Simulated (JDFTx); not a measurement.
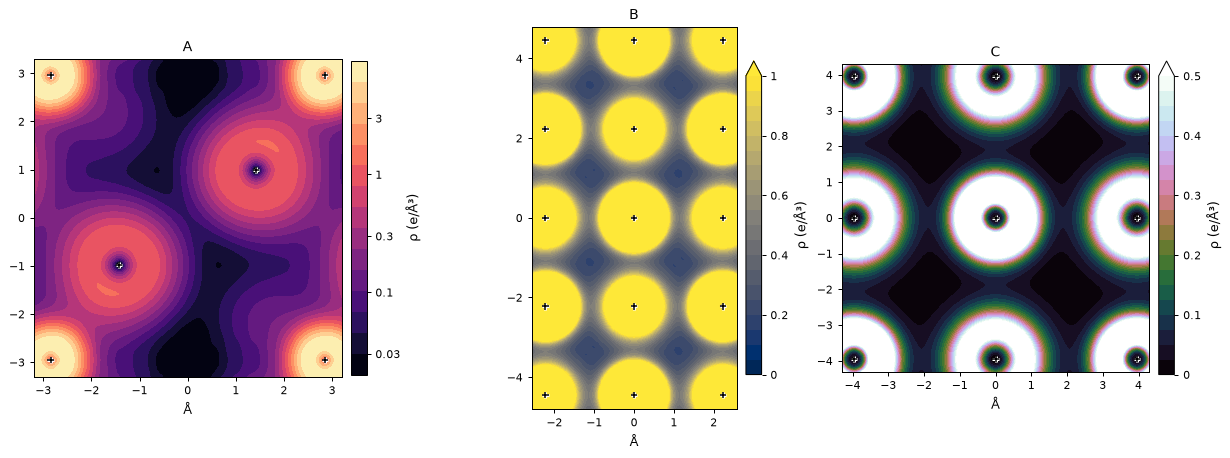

The valence charge density (pseudo) of 3 systems, each on a plane through atoms (crosses mark nuclei in the plane).

These are results of JDFTx 1.7.0 (patched build), Kohn-Sham DFT of a periodic cell, PBE, PseudoDojo-SR-PBE-0.5-standard, not measurements.

System 1: CsI, the (001) plane of the conventional cell. Space group Fm-3m; a cell that goes back to a database of computed crystals (as listed there, or changed since), not necessarily the ambient phase.

System 2: TiS₂, the (110) plane of the conventional cell. Space group P-3m1.

System 3: HfN, the (001) plane of the conventional cell. Space group Fm-3m; computed pressure about 19 GPa in this cell.

```
Hf N
1.0
     4.45102    0.00000    0.00000
     0.00000    4.45102    0.00000
     0.00000    0.00000    4.45102
Hf N
4 4
Direct
  0.00000 0.00000 0.00000
  0.50000 0.50000 0.00000
  0.50000 0.00000 0.50000
  0.00000 0.50000 0.50000
  0.50000 0.00000 0.00000
  0.00000 0.50000 0.00000
  0.00000 0.00000 0.50000
  0.50000 0.50000 0.50000
```

> Match each panel to its system.

Panel A is system 2, TiS₂: the plane holds Ti and S. Ti–S (2.43 Å): ρ is about 0.47 e/Å³ halfway. Panel B is system 3, HfN: the plane holds Hf and N. Hf–N (2.23 Å): ρ at the midpoint is about 0.5 e/Å³. Panel C is system 1, CsI: the plane holds Cs and I. Cs–I (3.96 Å): the density is about 0.06 e/Å³ at the midpoint.

Cost: 3 timed runs behind this (PBE equation of state; inputs of 2 to 3 atoms) took 21 s to 5 min of wall time each, on one thread of various AMD EPYC, Arm Neoverse and Intel Xeon processors. Launch command of the longest: `jdftx -c 1 -i TiS2.in -o TiS2.out`. The hosts were shared with other jobs, which can slow a run.
